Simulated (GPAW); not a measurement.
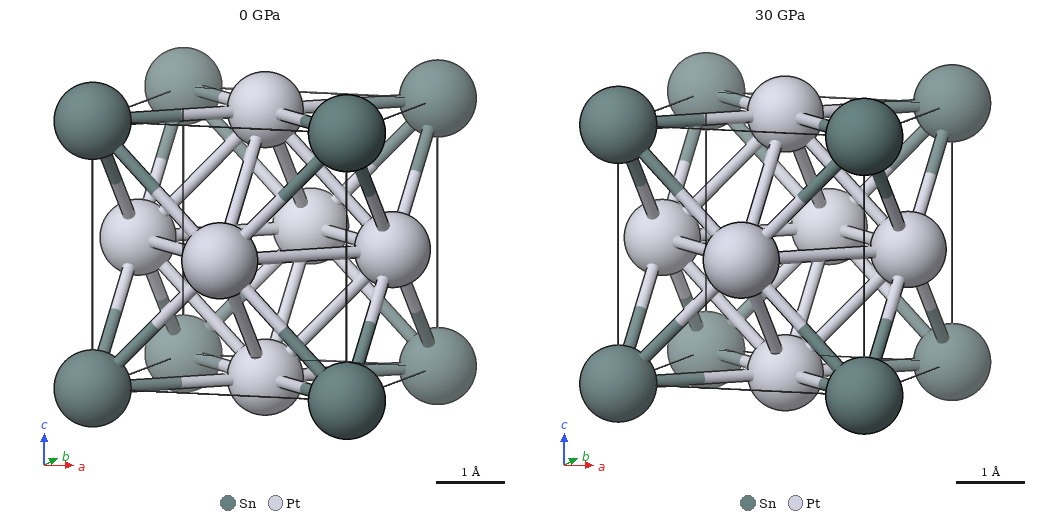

SnPt₃, Cu₃Au (L1₂) type, space group Pm-3m (No. 221), relaxed (cell and atoms) under a series of hydrostatic pressures; the conventional cell is drawn at the lowest and the highest, to one scale (sticks follow a distance rule). The start was a structure as deposited in the Crystallography Open Database.

Alike in all runs: GPAW 26.7.0; functional PBEsol; potentials PAW data sets generated in the run's folder for this functional; cutoff 600 eV; k mesh 6 × 6 × 6 on the run's cell of 4 atoms; occupations fermi-dirac, width 0.05 eV; no spin polarisation; no spin-orbit coupling.

```tsv
pressure (GPa)	volume (Å³/atom)	a (Å)
0.0	16.054	4.004
2.0	15.916	3.993
5.1	15.717	3.976
10.0	15.432	3.952
19.9	?	?
30.0	14.513	3.872
```

> What equation of state do the given rows imply, and what volume does it predict for the missing row?

The fit gives V0 = 16.05 Å³/atom, B0 = 228 GPa and B0′ = 5.3, which puts the volume at 19.9 GPa at 14.94 Å³/atom. The run gave volume 14.936 Å³/atom; a 3.909 Å.

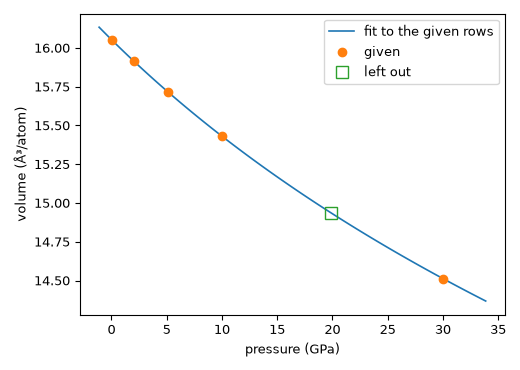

Volume against pressure, with the fit. The structure was kept in its own symmetry, so a change to another phase within this range wouldn't be seen.

Caveat: later steps reuse the first step's grids; spin-orbit coupling is left out, which matters for Pt, if less for volumes and forces than for levels.

Time and hardware: 6 timed runs behind this (PBEsol cell relaxation; inputs of 4 atoms) took 2 to 3.1 min of wall time each (median 2.4 min), on one thread of Arm Neoverse V2. The hosts were shared with other jobs.
